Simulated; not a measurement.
# TaSi2 (P6_422): relaxation of cell and atoms with PBEsol

Aim: the relaxation of cell and atoms of TaSi2 with PBEsol.

Everything below comes from runs of the program. Logs are shortened: lines on timing, memory, paths and dates and some standing lists are left out, and cuts for length are marked.

**1. The structure**

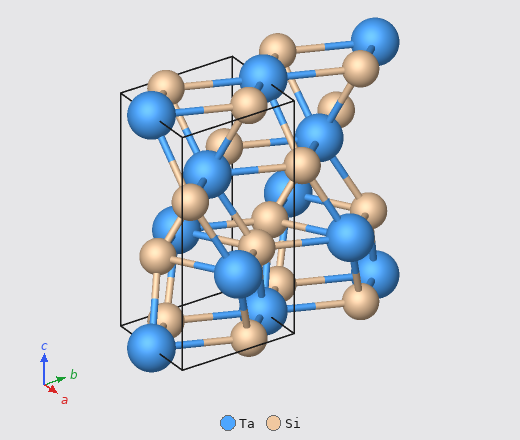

The structure, seen slightly off an axis (tantalum blue, silicon light orange).

**2. Relaxation of cell and atoms, PBEsol**

input.yaml

```yaml
crystal:
  lattice:
    - [4.7839, 0.0, 0.0]
    - [-2.39195, 4.1429789292, 0.0]
    - [0.0, 0.0, 6.57]
  atoms:
    - { symbol: Ta, position: [0.0, 0.5, 0.3333333333] }
    - { symbol: Ta, position: [0.5, 0.5, 0.6666666667] }
    - { symbol: Ta, position: [0.5, 0.0, 0.0] }
    - { symbol: Si, position: [0.31794, 0.15897, 0.3333333333] }
    - { symbol: Si, position: [0.15897, 0.84103, 0.6666666667] }
    - { symbol: Si, position: [0.84103, 0.68206, 0.0] }
    - { symbol: Si, position: [0.68206, 0.84103, 0.3333333333] }
    - { symbol: Si, position: [0.84103, 0.15897, 0.6666666667] }
    - { symbol: Si, position: [0.15897, 0.31794, 0.0] }
hamiltonian:
  xc: pbesol
  pseudopotentials: { kind: paw }
kpoints:
  mp_grid: { grid: [7, 7, 4] }
scf:
  occupations: { method: fermi_dirac, width: 0.05 }
output:
  forces: true
  stress: true
  eigenvalues: true
relax:
  f_tol: 0.01
  max_steps: 40
  cell: { stress_tol: 0.05 }
```

Potentials or basis: built-in PAW.

Started as:

```sh
$ dft run input.yaml --threads 4 --pin off --max-ram 11264MiB --backend cpu --events-out ev --progress --plain --runs-dir out
```

Output:

```text
Warning: RAYON_NUM_THREADS=4 ignored (pool sized by the plan → 4); use --threads N
Engine: dft, x86_64-unknown-linux-gnu
Pseudopotentials: kind: paw
Pseudopotential: Ta, paw, valence charge 13, recommended cutoff 420 eV (normal), Ta.paw
Pseudopotential: Si, paw, valence charge 4, recommended cutoff 420 eV (normal), Si.paw
Functional definition: PBEsol
  exchange = pbesol_x
  correlation = pbesol_c
Crystal: 9 atoms, lattice volume = 130.215 Å³
Basis set: ecut = 420 eV, 2523 PW (Γ), exchange–correlation on 64×64×90 points (8 copies of the dense FFT grid, shifted against one another)
Bands: 41, of which v1, the nominal top of the filled ones, is band 32 counted from 1 (31 counted from 0)
Symmetry: 12 space group operations
Space group: P6422 (ITA 181), of the structure as read, at distance tolerance 5.1e-5 Å
k-points: 24 of 196 (time reversal used)
Non-local potential: Ta, projectors of the file, l = 0: 3, l = 1: 2, l = 2: 2, l = 3: 1
Non-local potential: Si, projectors of the file, l = 0: 2, l = 1: 2, l = 2: 2
PAW form: soft (Blöchl's): semilocal exchange-correlation on the pseudo side does not see the compensation charge
PAW frozen core: Ta, regenerated for the run's functional, and the local potential with it (the file was generated under x = pbe(κ = 0.804, μ = 0.2195149727645171), c = pbe(β = 0.06672455060314922))
PAW frozen core: Si, regenerated for the run's functional, and the local potential with it (the file was generated under x = pbe(κ = 0.804, μ = 0.2195149727645171), c = pbe(β = 0.06672455060314922))
PAW one-centre angular grid: Ta, 590 points (default); XC on 64 Gauss nodes
PAW one-centre angular grid: Si, 110 points (default); XC on 64 Gauss nodes
Initial density: superposition of atomic densities (neutral atoms: chi_scale 0, normalization atom), corrected by the library's trained network
Initial wavefunctions: pseudopotential atomic-orbital guess
Functional: x = pbesol(κ = 0.804, μ = 0.12345679012345678), c = pbesol(β = 0.046)
SCF iter   1: F=—  HF=-33153.716231 eV  |F-HF|=—  |Δ(HF+E_count)|=         —  Δρ=5.15e-3  dr2=4.68e-2  ethr=1.77e-3  ⟨swp⟩=7.0  Hψ=4597  notcnv=0  defer=5
preconditioner: auto → Kerker (q_TF=auto, 2.417 Å⁻¹)  [metal: Δε(μ)=0.065 eV  Ē_g=7.331 eV  σ=0.050 eV  W_gap=0.30  n_scr=22 (ndim 8)  ℏωp=20.3 eV  f_vac=0.000  D(μ)=3.10/eV (n_scr^D=22)]
SCF iter   2: F=—  HF=-33153.709081 eV  |F-HF|=—  |Δ(HF+E_count)|=   7.15e-3  Δρ=2.54e-3  dr2=7.00e-3  ethr=7.43e-5  ⟨swp⟩=2.0  Hψ=1309  notcnv=0  defer=21
SCF iter   3: F=—  HF=-33153.708374 eV  |F-HF|=—  |Δ(HF+E_count)|=   7.07e-4  Δρ=6.63e-4  dr2=3.98e-4  ethr=1.11e-5  ⟨swp⟩=2.0  Hψ=1171  notcnv=0  defer=21
SCF iter   4: F=—  HF=-33153.708354 eV  |F-HF|=—  |Δ(HF+E_count)|=   2.06e-5  Δρ=8.51e-5  dr2=9.30e-6  ethr=6.32e-7  ⟨swp⟩=2.0  Hψ=1301  notcnv=0  defer=21
SCF iter   5: F=—  HF=-33153.708430 eV  |F-HF|=—  |Δ(HF+E_count)|=   7.60e-5  Δρ=1.05e-5  dr2=2.01e-7  ethr=1.48e-8  ⟨swp⟩=2.0  Hψ=1401  notcnv=0  defer=22
SCF iter   6: F=-33153.708430 eV  HF=-33153.708430 eV  |F-HF|=4.89e-9  |Δ(HF+E_count)|=   3.64e-8  Δρ=2.10e-6  dr2=7.83e-9  ethr=1.59e-10  ⟨swp⟩=10.2  Hψ=4126  notcnv=0
SCF 1 converged in 6 iterations: F = -33153.708430 eV  dr2 = 7.83e-9
relax step   1: F+E_penalty+E_count = -33153.70842960 eV  Δ(F+E_penalty+E_count) = +0.000e0 eV  max|allowed force component| = 5.905e-2 eV/Å  Δτ_max = 0.0000 Å  P = -2.245 GPa  Ω = 130.215 Å³  (6 SCF iters, dr2 threshold 1.00e-7 eV, accepted)
Crystal: 9 atoms, lattice volume = 127.345 Å³
Basis set: ecut = 420 eV, 2499 PW (Γ), exchange–correlation on 64×64×90 points (8 copies of the dense FFT grid, shifted against one another)
Initial density: handed on by an earlier stage of this run
Initial wavefunctions: those handed on with the density
iter 1 solved again at ethr=1.11e-5 eV; its pass at ethr=3.10e-3 eV (dr2=6.98e-3 eV) is discarded
SCF iter   1: F=—  HF=-33153.714694 eV  |F-HF|=—  |Δ(HF+E_count)|=         —  Δρ=1.81e-3  dr2=6.60e-3  ethr=1.11e-5  ⟨swp⟩=2.0  Hψ=4677  notcnv=0
preconditioner: auto → Kerker (q_TF=auto, 2.426 Å⁻¹)  [metal: Δε(μ)=0.041 eV  Ē_g=7.463 eV  σ=0.050 eV  W_gap=0.20  n_scr=22 (ndim 8)  ℏωp=20.5 eV  f_vac=0.000  D(μ)=3.21/eV (n_scr^D=22)]
SCF iter   2: F=—  HF=-33153.713307 eV  |F-HF|=—  |Δ(HF+E_count)|=   1.39e-3  Δρ=8.94e-4  dr2=1.38e-3  ethr=1.05e-5  ⟨swp⟩=2.2  Hψ=1183  notcnv=0
SCF iter   3: F=—  HF=-33153.712866 eV  |F-HF|=—  |Δ(HF+E_count)|=   4.41e-4  Δρ=1.63e-4  dr2=3.25e-5  ethr=2.19e-6  ⟨swp⟩=2.5  Hψ=1414  notcnv=0
SCF iter   4: F=—  HF=-33153.712950 eV  |F-HF|=—  |Δ(HF+E_count)|=   8.43e-5  Δρ=2.51e-5  dr2=7.02e-7  ethr=1.43e-9  ⟨swp⟩=6.0  Hψ=5145  notcnv=0
SCF iter   5: F=-33153.712950 eV  HF=-33153.712950 eV  |F-HF|=8.25e-9  |Δ(HF+E_count)|=   1.67e-7  Δρ=2.67e-6  dr2=1.38e-8  ethr=1.11e-9  ⟨swp⟩=2.4  Hψ=3391  notcnv=0
[... 24 lines left out ...]
SCF iter   2: F=—  HF=-33153.722141 eV  |F-HF|=—  |Δ(HF+E_count)|=   9.40e-5  Δρ=8.22e-6  dr2=9.43e-9  ethr=5.86e-11  ⟨swp⟩=3.2  Hψ=2154  notcnv=0
SCF iter   3: F=—  HF=-33153.722141 eV  |F-HF|=—  |Δ(HF+E_count)|=   1.15e-8  Δρ=1.21e-6  dr2=8.86e-10  ethr=1.50e-11  ⟨swp⟩=2.8  Hψ=1740  notcnv=0
SCF iter   4: F=—  HF=-33153.722141 eV  |F-HF|=—  |Δ(HF+E_count)|=  1.02e-10  Δρ=2.80e-7  dr2=1.20e-10  ethr=1.41e-12  ⟨swp⟩=2.7  Hψ=1766  notcnv=0
SCF iter   5: F=-33153.722141 eV  HF=-33153.722141 eV  |F-HF|=3.64e-11  |Δ(HF+E_count)|=  7.28e-12  Δρ=8.36e-8  dr2=6.89e-12  ethr=1.00e-12  ⟨swp⟩=5.3  Hψ=3452  notcnv=0
SCF 5 converged in 5 iterations: F = -33153.722141 eV  dr2 = 6.89e-12
relax step   5: F+E_penalty+E_count = -33153.72214113 eV  Δ(F+E_penalty+E_count) = +4.589e-4 eV  max|allowed force component| = 2.625e-3 eV/Å  Δτ_max = 0.0000 Å  P = +0.002 GPa  Ω = 128.628 Å³  stress off target by 4.69e-3 GPa  SCF on the basis re-selected at this cell (its energy is not comparable with the rows above)  (5 SCF iters)
basis re-selected at this cell: Δ(F+E_penalty+E_count) = +4.589e-4 eV, ΔP = -0.006 GPa vs the last step (what re-selecting the basis moved, of the pressure what is left beyond the Pulay correction that the steps carried, after the strain that the cell walked since its last selection, with what the two solves' SCF thresholds leave and, on support functions, any second-order correction that the steps lacked; it is no measure of the basis error at this ecutwfc). This SCF's stress stands 4.69e-3 GPa from its target on what of the cell is left free (relax.cell.stress_tol is 5.00e-2 GPa) and its largest allowed force component is 2.62e-3 eV/Å (relax.f_tol is 1.00e-2 eV/Å): within both
SCF converged after 5 iterations
Free energy (F): -33153.722141 eV
Harris-Foulkes:  -33153.722141 eV  (|F-HF|=3.64e-11)
Internal energy: -33153.695922 eV  (E = F + TS)
E sigma→0 (E₀):  -33153.709032 eV
Entropy (-TS):   -0.026219 eV (-2.913 meV/atom)
Fermi energy:    15.287812 eV
--- Per-component energies (eV) ---
  E_band       = -248.489889
  E_kinetic    = 1365.348949
  E_local      = -2326.094390  (includes V_loc(G=0)·N_el)
  E_nonlocal   = 205.478353
  E_hartree    = 890.282767
  E_xc         = -992.798430
  E_vxc        = -910.454939  (∫ρ·V_xc dr)
  E_paw        = -27812.677382  (= ΣΔE_a)
  E_vpaw       = -363.333779  (= ΣTr[D̂ρ^β])
  E_aug_tail   = 0.000461  (compensation charges beyond the density's cutoff)
  E_ewald      = -4484.066553
  E_core_change = 0.830303  (= ΣΔE_core)
  E_smearing   = -0.026219  (= −TS)
  E_closure    = 0.000000  (closes the sum)
  Σ components = -33153.722141   (vs F -33153.722141, Δ=0.00e0)
--- Forces (eV/Å), atoms counted from 1 ---
  atom   1  Ta     0.00000000    -0.00000000     0.00000000
  atom   2  Ta     0.00000000    -0.00000000    -0.00000000
  atom   3  Ta    -0.00000000    -0.00000000    -0.00000000
  atom   4  Si     0.00227330     0.00131249    -0.00000000
  atom   5  Si     0.00227330    -0.00131249     0.00000000
  atom   6  Si     0.00000000    -0.00262498    -0.00000000
  atom   7  Si    -0.00227330    -0.00131249     0.00000000
  atom   8  Si    -0.00227330     0.00131249    -0.00000000
  atom   9  Si    -0.00000000     0.00262498     0.00000000
  max |Σ_I F_I| component: 6.25e-17 eV/Å
--- Stress (GPa, compression-positive) ---
        0.004692      -0.000000      -0.000000
       -0.000000       0.004692      -0.000000
        0.000000      -0.000000      -0.002592
  P = ⅓ Tr σ = 0.0023 GPa (0.023 kbar)
--- Band table (eV; the first three rows and the last of 24) ---
  k-point 0: bands = ["-52.2564", "-52.2402", "-52.2402", "-18.9656", "-18.9656", "-18.9603", "-18.8935", "-18.8935", "-18.7938", "-18.7911", "-18.7820", "-18.7820", "1.8468", "5.1737", "5.1737", "8.6883", "9.3974", "9.3974", "9.4033", "9.4033", "10.5066", "11.3806", "11.3806", "11.7621", "12.7323", "12.7323", "12.7822", "12.7822", "12.9102", "13.0730", "13.0730", "13.8115", "15.9838", "18.3219", "18.3219", "18.7913", "18.9064", "18.9097", "19.2460", "19.2460", "19.3791"]
  k-point 1: bands = ["-52.2550", "-52.2456", "-52.2362", "-19.0030", "-18.9495", "-18.9117", "-18.8995", "-18.8976", "-18.8104", "-18.8040", "-18.7954", "-18.7564", "2.0924", "3.8819", "6.4479", "8.8931", "9.0249", "9.3385", "9.7635", "9.8888", "10.3147", "10.4543", "10.8030", "11.1620", "12.5416", "12.8331", "12.9987", "13.0249", "13.1606", "13.2596", "13.7198", "14.2681", "16.6988", "17.5896", "18.1170", "18.6564", "18.7826", "18.8306", "19.1705", "19.2579", "19.4216"]
  k-point 2: bands = ["-52.2510", "-52.2510", "-52.2348", "-19.0162", "-18.9226", "-18.9226", "-18.9026", "-18.8545", "-18.8545", "-18.8043", "-18.8043", "-18.7461", "2.8007", "2.8007", "7.2332", "8.8859", "8.9186", "9.3870", "9.3870", "10.2699", "10.2699", "10.3490", "10.3490", "11.0561", "12.4794", "12.6084", "12.6084", "13.0028", "13.3339", "13.5246", "13.5246", "16.3873", "16.3873", "17.9781", "17.9781", "18.7331", "18.7982", "18.7982", "18.8646", "18.9344", "19.2301"]
  k-point 23: bands = ["-52.2508", "-52.2444", "-52.2414", "-19.0078", "-18.9812", "-18.9802", "-18.8812", "-18.8603", "-18.8196", "-18.7831", "-18.7820", "-18.7603", "4.6226", "4.6546", "5.4744", "6.2821", "6.4310", "7.5155", "9.8931", "10.0068", "10.7544", "11.0164", "12.3853", "12.4566", "12.6379", "12.7143", "12.7427", "12.8695", "14.1687", "14.7505", "14.8116", "15.3101", "16.3642", "16.9648", "17.0834", "17.5978", "17.6133", "18.2664", "18.6597", "18.7851", "19.0892"]
--- Relaxed structure (4 steps of the walk, 4 accepted, 1 SCFs on fresh bases) ---
  F+E_penalty+E_count = -33153.72214113 eV   max|allowed force component| = 2.625e-3 eV/Å   (the final SCF, on the basis selected at the relaxed cell)
  cell:  # Å, volume = 128.6278 Å³
    - [4.756499918481747, -3.634567450299325e-33, 5.754890565889154e-19]
    - [-2.3782499592408737, 4.119249762503805, -2.0440556750617487e-18]
    - [7.903516172522265e-19, -2.7851853537036587e-18, 6.564916952175907]
  atoms:
    - { symbol: Ta, position: [5.556845358315979e-17, 0.5000000000000001, 0.33333333333333337] }
    - { symbol: Ta, position: [0.5, 0.5000000000000001, 0.6666666666666667] }
    - { symbol: Ta, position: [0.5, 2.326189152552109e-20, -6.018531076210112e-36] }
    - { symbol: Si, position: [0.31913228733651, 0.15956614366825503, 0.33333333333333337] }
    - { symbol: Si, position: [0.15956614366825494, 0.840433856331745, 0.6666666666666667] }
    - { symbol: Si, position: [0.840433856331745, 0.6808677126634902, -5.564770486331139e-20] }
    - { symbol: Si, position: [0.68086771266349, 0.840433856331745, 0.33333333333333337] }
    - { symbol: Si, position: [0.8404338563317452, 0.15956614366825503, 0.6666666666666667] }
    - { symbol: Si, position: [0.15956614366825503, 0.31913228733651006, 5.564770486331166e-20] }
```

Run time: 5.2 s. Hardware: 4 threads of AMD EPYC 9R45 (Zen 5), shared host; peak memory 0.55 GiB.

Results:

```yaml
Free_energy: -33153.7221 eV
Relaxed_volume: 14.29 Å³/atom
Relaxed_cell: a = 4.756 Å, b = 4.756 Å, c = 6.565 Å, α = 90.00°, β = 90.00°, γ = 120.00°
Space_group_after_relaxing: P6_422 (No. 181)
Energy_gained_by_relaxing: 1.5 meV/atom
Ionic_steps: 5
Pressure_after_relaxing: 0.0 GPa
Band_gap_on_the_k_mesh: none (metal or under the smearing width)
```

Forces in eV/Å, atoms in the order of the input:
```
Ta   0.000  0.000  0.000
Ta   0.000  0.000  0.000
Ta   0.000  0.000  0.000
Si   0.002  0.001  0.000
Si   0.002 -0.001  0.000
Si   0.000 -0.003  0.000
Si  -0.002 -0.001  0.000
Si  -0.002  0.001  0.000
Si   0.000  0.003  0.000
```

Step by step:
```
step  energy change (eV)  largest force (eV/Å)  volume (Å³)
   1              0.0000                0.0590       130.21
   2             -0.0045                0.0623       127.34
   3             -0.0142                0.0006       128.67
   4             -0.0142                0.0027       128.63
   5             -0.0137                0.0026       128.63
```

Final structure:
```
Ta Si
1.0
     4.75650    0.00000    0.00000
    -2.37825    4.11925    0.00000
     0.00000    0.00000    6.56492
Ta Si
3 6
Direct
  0.00000 0.50000 0.33333
  0.50000 0.50000 0.66667
  0.50000 0.00000 0.00000
  0.31913 0.15957 0.33333
  0.15957 0.84043 0.66667
  0.84043 0.68087 0.00000
  0.68087 0.84043 0.33333
  0.84043 0.15957 0.66667
  0.15957 0.31913 0.00000
```

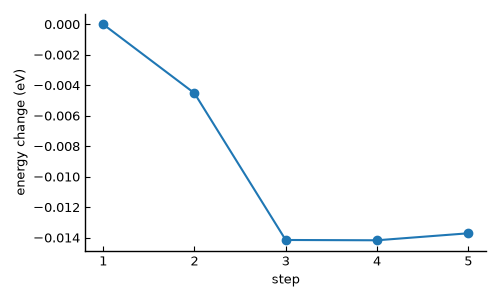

Energy along the run.

Caveat: the plane-wave basis is chosen anew once the cell has moved, so the energies of steps on either side of that aren't comparable.
